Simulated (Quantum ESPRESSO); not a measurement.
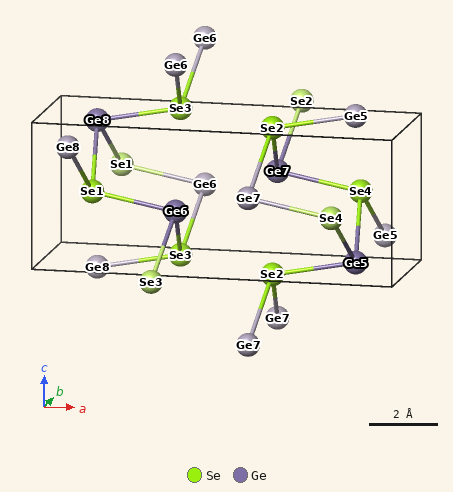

The input geometry (ball-and-stick view of the cell of the calculation, seen slightly off an axis; neighbours outside the cell are drawn fainter; atoms are numbered from 1 in the order of the input).

GeSe: single-point calculation (part 1 of 2)

GeSe (8 atoms in the cell), computed with Kohn-Sham DFT of a periodic cell, PBE, SSSP 1.3 efficiency PBE, no spin polarisation (Quantum ESPRESSO 7.5).

The structure derives from an entry of the Crystallography Open Database. The volume is scaled by 1.04.

### Output
```
This program is part of the open-source Quantum ESPRESSO suite
     for quantum simulation of materials; please cite
         "P. Giannozzi et al., J. Phys.:Condens. Matter 21 395502 (2009);
         "P. Giannozzi et al., J. Phys.:Condens. Matter 29 465901 (2017);
         "P. Giannozzi et al., J. Chem. Phys. 152 154105 (2020);
          URL
     in publications or presentations arising from this work. More details at

     Message from routine setup:
     using ibrav=0 with symmetry is DISCOURAGED, use correct ibrav instead

     K-points division:     npool     =       2
     Subspace diagonalization in iterative solution of the eigenvalue problem:
     a serial algorithm will be used

     G-vector sticks info
     --------------------
     sticks:   dense  smooth     PW     G-vecs:    dense   smooth      PW
     Sum        5301    2655    763               197447    69849   10731

     Using Slab Decomposition

     bravais-lattice index     =            0
     lattice parameter (alat)  =      20.6585  a.u.
     unit-cell volume          =    1267.0357 (a.u.)^3
     number of atoms/cell      =            8
     number of atomic types    =            2
     number of electrons       =        80.00
     number of Kohn-Sham states=           52
     kinetic-energy cutoff     =      55.0000  Ry
     charge density cutoff     =     440.0000  Ry
     scf convergence threshold =      1.6E-09
     mixing beta               =       0.5000
     number of iterations used =            8  plain     mixing
     Exchange-correlation=  SLA  PW   PBX  PBC
                           (   1   4   3   4   0   0   0)

     celldm(1)=  20.658467  celldm(2)=   0.000000  celldm(3)=   0.000000
     celldm(4)=   0.000000  celldm(5)=   0.000000  celldm(6)=   0.000000

     crystal axes: (cart. coord. in units of alat)
               a(1) = (   1.000000   0.000000   0.000000 )
               a(2) = (   0.000000   0.354032   0.000000 )
               a(3) = (   0.000000   0.000000   0.405931 )

     reciprocal axes: (cart. coord. in units 2 pi/alat)
               b(1) = (  1.000000  0.000000  0.000000 )
               b(2) = (  0.000000  2.824607  0.000000 )
               b(3) = (  0.000000  0.000000  2.463470 )

     PseudoPot. # 1 for Se read from file:
     Se_pbe_v1.uspp.F.UPF
     Pseudo is Ultrasoft + core correction, Zval =  6.0
     Generated by new atomic code, or converted to UPF format
     Using radial grid of  877 points,  6 beta functions with:
                l(1) =   0
                l(2) =   0
                l(3) =   1
                l(4) =   1
                l(5) =   2
                l(6) =   2
     Q(r) pseudized with  8 coefficients,  rinner =    1.300   1.300   1.300
                                                       1.300   1.300

     PseudoPot. # 2 for Ge read from file:
     ge_pbe_v1.4.uspp.F.UPF
     Pseudo is Ultrasoft + core correction, Zval = 14.0
     Generated by new atomic code, or converted to UPF format
     Using radial grid of  873 points,  6 beta functions with:
                l(1) =   0
                l(2) =   0
                l(3) =   1
                l(4) =   1
                l(5) =   2
                l(6) =   2
     Q(r) pseudized with  8 coefficients,  rinner =    1.400   1.400   1.400
                                                       1.400   1.400

     atomic species   valence    mass     pseudopotential
     Se                6.00    78.97100     Se( 1.00)
     Ge               14.00    72.63000     Ge( 1.00)

      8 Sym. Ops., with inversion, found ( 6 have fractional translation)

   Cartesian axes

     site n.     atom                  positions (alat units)
         1        Se     tau(   1) = (   0.1480000   0.0885079   0.2041835  )
         2        Se     tau(   2) = (   0.6480000   0.0885079   0.4047136  )
         3        Se     tau(   3) = (   0.3520000   0.2655236   0.0012178  )
         4        Se     tau(   4) = (   0.8520000   0.2655236   0.2017479  )
         5        Ge     tau(   5) = (   0.8790000   0.0885079   0.0430287  )
         6        Ge     tau(   6) = (   0.3790000   0.0885079   0.1599370  )
         7        Ge     tau(   7) = (   0.6210000   0.2655236   0.2459944  )
         8        Ge     tau(   8) = (   0.1210000   0.2655236   0.3629027  )

     number of k points=    32  Fermi-Dirac smearing, width (Ry)=  0.0037
                       cart. coord. in units 2pi/alat
        k(    1) = (   0.0000000   0.0000000   0.0000000), wk =   0.0158730
        k(    2) = (   0.0000000   0.0000000   0.4105784), wk =   0.0317460
        k(    3) = (   0.0000000   0.0000000   0.8211568), wk =   0.0317460
        k(    4) = (   0.0000000   0.0000000  -1.2317352), wk =   0.0158730
        k(    5) = (   0.0000000   0.4035153   0.0000000), wk =   0.0317460
        k(    6) = (   0.0000000   0.4035153   0.4105784), wk =   0.0634921
        k(    7) = (   0.0000000   0.4035153   0.8211568), wk =   0.0634921
        k(    8) = (   0.0000000   0.4035153  -1.2317352), wk =   0.0317460
        k(    9) = (   0.0000000   0.8070307   0.0000000), wk =   0.0317460
        k(   10) = (   0.0000000   0.8070307   0.4105784), wk =   0.0634921
        k(   11) = (   0.0000000   0.8070307   0.8211568), wk =   0.0634921
        k(   12) = (   0.0000000   0.8070307  -1.2317352), wk =   0.0317460
        k(   13) = (   0.0000000   1.2105460   0.0000000), wk =   0.0317460
        k(   14) = (   0.0000000   1.2105460   0.4105784), wk =   0.0634921
        k(   15) = (   0.0000000   1.2105460   0.8211568), wk =   0.0634921
        k(   16) = (   0.0000000   1.2105460  -1.2317352), wk =   0.0317460
        k(   17) = (   0.3333333   0.0000000   0.0000000), wk =   0.0317460
        k(   18) = (   0.3333333   0.0000000   0.4105784), wk =   0.0634921
        k(   19) = (   0.3333333   0.0000000   0.8211568), wk =   0.0634921
        k(   20) = (   0.3333333   0.0000000  -1.2317352), wk =   0.0317460
        k(   21) = (   0.3333333   0.4035153   0.0000000), wk =   0.0634921
        k(   22) = (   0.3333333   0.4035153   0.4105784), wk =   0.1269841
        k(   23) = (   0.3333333   0.4035153   0.8211568), wk =   0.1269841
        k(   24) = (   0.3333333   0.4035153  -1.2317352), wk =   0.0634921
        k(   25) = (   0.3333333   0.8070307   0.0000000), wk =   0.0634921
        k(   26) = (   0.3333333   0.8070307   0.4105784), wk =   0.1269841
        k(   27) = (   0.3333333   0.8070307   0.8211568), wk =   0.1269841
        k(   28) = (   0.3333333   0.8070307  -1.2317352), wk =   0.0634921
        k(   29) = (   0.3333333   1.2105460   0.0000000), wk =   0.0634921
        k(   30) = (   0.3333333   1.2105460   0.4105784), wk =   0.1269841
        k(   31) = (   0.3333333   1.2105460   0.8211568), wk =   0.1269841
        k(   32) = (   0.3333333   1.2105460  -1.2317352), wk =   0.0634921

     Dense  grid:   197447 G-vectors     FFT dimensions: ( 144,  50,  60)

     Smooth grid:    69849 G-vectors     FFT dimensions: ( 100,  36,  40)

     Initial potential from superposition of free atoms

     starting charge      79.9962, renormalised to      80.0000
     Starting wfcs are   52 randomized atomic wfcs

     Self-consistent Calculation

     iteration #  1     ecut=    55.00 Ry     beta= 0.50
     Davidson diagonalization with overlap
     ethr =  1.00E-02,  avg # of iterations =  2.9

     Threshold (ethr) on eigenvalues was too large:
     Diagonalizing with lowered threshold

     Davidson diagonalization with overlap
     ethr =  1.55E-04,  avg # of iterations =  3.5

     total energy              =   -1029.11559812 Ry
     estimated scf accuracy    <       0.12150078 Ry

     iteration #  2     ecut=    55.00 Ry     beta= 0.50
     Davidson diagonalization with overlap
     ethr =  1.52E-04,  avg # of iterations =  2.1

     total energy              =   -1029.13875957 Ry
     estimated scf accuracy    <       0.02700991 Ry

     iteration #  3     ecut=    55.00 Ry     beta= 0.50
     Davidson diagonalization with overlap
     ethr =  3.38E-05,  avg # of iterations =  2.1

     total energy              =   -1029.14340649 Ry
     estimated scf accuracy    <       0.00378464 Ry

     iteration #  4     ecut=    55.00 Ry     beta= 0.50
     Davidson diagonalization with overlap
     ethr =  4.73E-06,  avg # of iterations =  2.4

     total energy              =   -1029.14370660 Ry
     estimated scf accuracy    <       0.00023393 Ry

     iteration #  5     ecut=    55.00 Ry     beta= 0.50
     Davidson diagonalization with overlap
     ethr =  2.92E-07,  avg # of iterations =  4.8

     total energy              =   -1029.14381829 Ry
     estimated scf accuracy    <       0.00001099 Ry

     iteration #  6     ecut=    55.00 Ry     beta= 0.50
     Davidson diagonalization with overlap
     ethr =  1.37E-08,  avg # of iterations =  4.2

     total energy              =   -1029.14382318 Ry
     estimated scf accuracy    <       0.00000071 Ry

     iteration #  7     ecut=    55.00 Ry     beta= 0.50
     Davidson diagonalization with overlap
     ethr =  8.82E-10,  avg # of iterations =  5.4

     total energy              =   -1029.14382375 Ry
     estimated scf accuracy    <       0.00000005 Ry

     iteration #  8     ecut=    55.00 Ry     beta= 0.50
     Davidson diagonalization with overlap
     ethr =  6.68E-11,  avg # of iterations =  3.8

     total energy              =   -1029.14382377 Ry
     estimated scf accuracy    <          4.3E-09 Ry

     iteration #  9     ecut=    55.00 Ry     beta= 0.50
     Davidson diagonalization with overlap
     ethr =  5.41E-12,  avg # of iterations =  4.3

     End of self-consistent calculation

          k = 0.0000 0.0000 0.0000 (  8763 PWs)   bands (ev):

   -17.5290 -17.5265 -17.5256 -17.5249 -17.5242 -17.5239 -17.5234 -17.5226
   -17.5043 -17.5042 -17.5009 -17.4993 -17.4989 -17.4984 -17.4862 -17.4846
   -17.4841 -17.4836 -17.4818 -17.4814  -7.2979  -6.9388  -5.9249  -5.3698
    -1.0776  -0.3826   1.0590   1.5822   1.8550   3.3379   3.5170   3.6528
     3.7992   4.2420   5.1005   5.2747   5.7733   5.9666   6.2549   6.9211
     7.7245   9.7319   9.7432   9.8121  10.0771  10.4365  10.5308  11.2027
    11.8031  12.2793  12.5942  12.9099

          k = 0.0000 0.0000 0.4106 (  8702 PWs)   bands (ev):

   -17.5286 -17.5262 -17.5258 -17.5251 -17.5246 -17.5240 -17.5235 -17.5228
   -17.5037 -17.5034 -17.5007 -17.4993 -17.4990 -17.4986 -17.4860 -17.4846
   -17.4838 -17.4838 -17.4821 -17.4815  -7.1706  -6.8196  -5.9277  -5.4285
    -1.4328  -0.5144   0.3532   1.1020   1.9880   3.6146   3.9563   4.0806
     4.3176   4.3844   5.1645   5.6339   5.7670   5.8025   6.3857   6.8353
     7.8674   9.0760   9.6428   9.8057   9.8640  10.0829  10.7944  10.9373
    11.1373  11.9455  12.3225  12.4210

          k = 0.0000 0.0000 0.8212 (  8760 PWs)   bands (ev):

   -17.5277 -17.5260 -17.5257 -17.5255 -17.5253 -17.5240 -17.5239 -17.5233
   -17.5021 -17.5017 -17.5003 -17.4996 -17.4992 -17.4991 -17.4856 -17.4844
   -17.4843 -17.4833 -17.4829 -17.4821  -6.8213  -6.4913  -6.0313  -5.6516
    -1.8220  -0.8038  -0.6771   0.2680   2.4485   3.9811   4.3892   4.7689
     4.9345   5.1216   5.2206   5.5167   5.6293   6.4808   6.5096   7.0084
     8.1196   8.4598   8.6217   9.1287   9.3367   9.9632  10.1156  10.2433
    10.7288  11.2185  11.8828  12.9713

          k = 0.0000 0.0000-1.2317 (  8772 PWs)   bands (ev):

   -17.5266 -17.5266 -17.5259 -17.5259 -17.5247 -17.5247 -17.5237 -17.5237
   -17.5005 -17.5005 -17.5001 -17.5001 -17.4997 -17.4997 -17.4849 -17.4849
   -17.4838 -17.4838 -17.4827 -17.4827  -6.3685  -6.3685  -6.0499  -6.0499
    -1.6213  -1.6213  -0.4257  -0.4257   3.2254   3.2254   4.9362   4.9362
     5.2497   5.2497   5.7004   5.7004   6.0396   6.0396   6.6241   6.6241
     8.3503   8.3503   9.0179   9.0179   9.1435   9.1435   9.5989   9.5989
    10.3803  10.3803  12.8648  12.8648

          k = 0.0000 0.4035 0.0000 (  8733 PWs)   bands (ev):

   -17.5277 -17.5266 -17.5263 -17.5249 -17.5237 -17.5236 -17.5232 -17.5223
   -17.5042 -17.5041 -17.5007 -17.5006 -17.4992 -17.4973 -17.4879 -17.4858
   -17.4840 -17.4827 -17.4814 -17.4803  -7.1559  -6.8092  -5.8409  -5.3400
    -1.2229  -0.5885   0.8963   1.0446   1.9473   3.4239   3.5047   3.7772
     3.8846   3.9845   5.1511   5.3273   5.4461   6.1995   6.2909   6.7444
     7.8803   9.2652   9.7211  10.0982  10.2034  10.3588  10.7595  10.8433
    11.0959  12.0053  12.3230  12.3725

          k = 0.0000 0.4035 0.4106 (  8728 PWs)   bands (ev):

   -17.5275 -17.5265 -17.5265 -17.5250 -17.5237 -17.5237 -17.5235 -17.5224
   -17.5038 -17.5032 -17.5007 -17.5003 -17.4993 -17.4973 -17.4878 -17.4860
   -17.4839 -17.4825 -17.4817 -17.4804  -7.0326  -6.6945  -5.8452  -5.3932
    -1.4669  -0.6168   0.2893   0.8206   2.0941   3.0009   3.2601   4.1232
     4.6332   4.6365   4.8207   5.2582   5.8741   5.9678   6.4864   6.7222
     8.0224   8.8363   9.2919   9.4645  10.2240  10.2469  10.8832  10.9840
    11.4146  11.7528  11.7862  12.6976

          k = 0.0000 0.4035 0.8212 (  8734 PWs)   bands (ev):

   -17.5274 -17.5271 -17.5261 -17.5252 -17.5242 -17.5242 -17.5235 -17.5226
   -17.5028 -17.5016 -17.5010 -17.4996 -17.4995 -17.4975 -17.4874 -17.4864
   -17.4836 -17.4824 -17.4821 -17.4809  -6.6960  -6.3808  -5.9459  -5.5961
    -1.7387  -0.7379  -0.6429   0.2096   2.5737   3.0869   3.3644   4.3187
     4.4166   4.6125   5.1992   5.6412   6.0082   6.0773   6.5411   6.5662
     8.3348   8.6827   9.0650   9.2481   9.7234  10.0688  10.2598  11.1463
    11.2775  11.7955  11.9477  12.8224

          k = 0.0000 0.4035-1.2317 (  8782 PWs)   bands (ev):

   -17.5274 -17.5274 -17.5254 -17.5254 -17.5245 -17.5245 -17.5230 -17.5230
   -17.5017 -17.5017 -17.5003 -17.5003 -17.4984 -17.4984 -17.4869 -17.4869
   -17.4831 -17.4831 -17.4815 -17.4815  -6.2646  -6.2646  -5.9645  -5.9645
    -1.5110  -1.5110  -0.3795  -0.3795   3.2194   3.2194   3.7678   3.7678
     4.1723   4.1723   5.5270   5.5270   6.1973   6.1973   6.6138   6.6138
     8.4359   8.4359   9.0941   9.0941  10.0508  10.0508  10.5338  10.5338
    11.1697  11.1697  12.6353  12.6353

          k = 0.0000 0.8070 0.0000 (  8719 PWs)   bands (ev):

   -17.5280 -17.5277 -17.5269 -17.5267 -17.5227 -17.5213 -17.5208 -17.5202
   -17.5040 -17.5037 -17.5024 -17.5000 -17.4993 -17.4960 -17.4905 -17.4897
   -17.4824 -17.4809 -17.4806 -17.4794  -6.7534  -6.4515  -5.6685  -5.3507
    -1.5603  -0.9942  -0.0872   0.2816   2.3492   3.4625   3.7978   4.0204
     4.1229   4.1600   5.0697   5.3526   5.5056   6.1035   6.2450   6.4239
     7.9830   8.2454   8.7777   9.2957   9.4038   9.9191   9.9356  10.6790
    11.2507  11.3435  11.6101  12.3977

          k = 0.0000 0.8070 0.4106 (  8713 PWs)   bands (ev):

   -17.5284 -17.5281 -17.5271 -17.5267 -17.5227 -17.5211 -17.5209 -17.5202
   -17.5040 -17.5028 -17.5025 -17.5000 -17.4990 -17.4960 -17.4904 -17.4897
   -17.4823 -17.4808 -17.4808 -17.4794  -6.6441  -6.3530  -5.6725  -5.3791
    -1.5768  -0.8917  -0.1620   0.1052   2.4907   2.5915   2.9205   3.7544
     4.4961   4.8877   4.9160   5.1080   5.4922   6.0399   6.0513   6.1852
     8.1142   8.6087   8.9073   8.9242   9.7202  10.2669  10.7578  11.2621
    11.4223  11.4346  12.3848  12.4917

          k = 0.0000 0.8070 0.8212 (  8739 PWs)   bands (ev):

   -17.5291 -17.5288 -17.5275 -17.5272 -17.5223 -17.5212 -17.5208 -17.5202
   -17.5035 -17.5026 -17.5013 -17.4999 -17.4982 -17.4964 -17.4901 -17.4896
   -17.4822 -17.4814 -17.4804 -17.4796  -6.3528  -6.0908  -5.7499  -5.5037
    -1.5386  -0.6566  -0.6551  -0.1104   2.1282   2.5212   2.8233   3.2054
     3.6669   4.4348   4.5367   5.0123   5.3333   5.6683   5.9508   6.3261
     7.9792   9.3400  10.0675  10.1209  10.3807  10.5192  11.3125  11.5943
    11.8868  12.1115  12.4909  13.1119

          k = 0.0000 0.8070-1.2317 (  8728 PWs)   bands (ev):

   -17.5293 -17.5293 -17.5275 -17.5275 -17.5218 -17.5218 -17.5205 -17.5205
   -17.5030 -17.5030 -17.5003 -17.5003 -17.4972 -17.4972 -17.4898 -17.4898
   -17.4819 -17.4819 -17.4800 -17.4800  -5.9976  -5.9976  -5.7640  -5.7640
    -1.2409  -1.2409  -0.3738  -0.3738   2.3727   2.3727   2.8512   2.8512
     3.7024   3.7024   4.6663   4.6663   5.2054   5.2054   6.1145   6.1145
     8.9089   8.9089  10.6020  10.6020  11.2666  11.2666  11.7498  11.7498
    11.8891  11.8891  12.6618  12.6618
```

Timing: the PBE single point behind this (8 atoms in its input) needed 2.2 min on 2 MPI ranks of Intel Xeon Platinum 8488C (Sapphire Rapids). Launch command: `OMP_NUM_THREADS=1 mpirun -n 2 pw.x -nk 2 -in pw.in > pw.out`. The host was shared with other jobs.
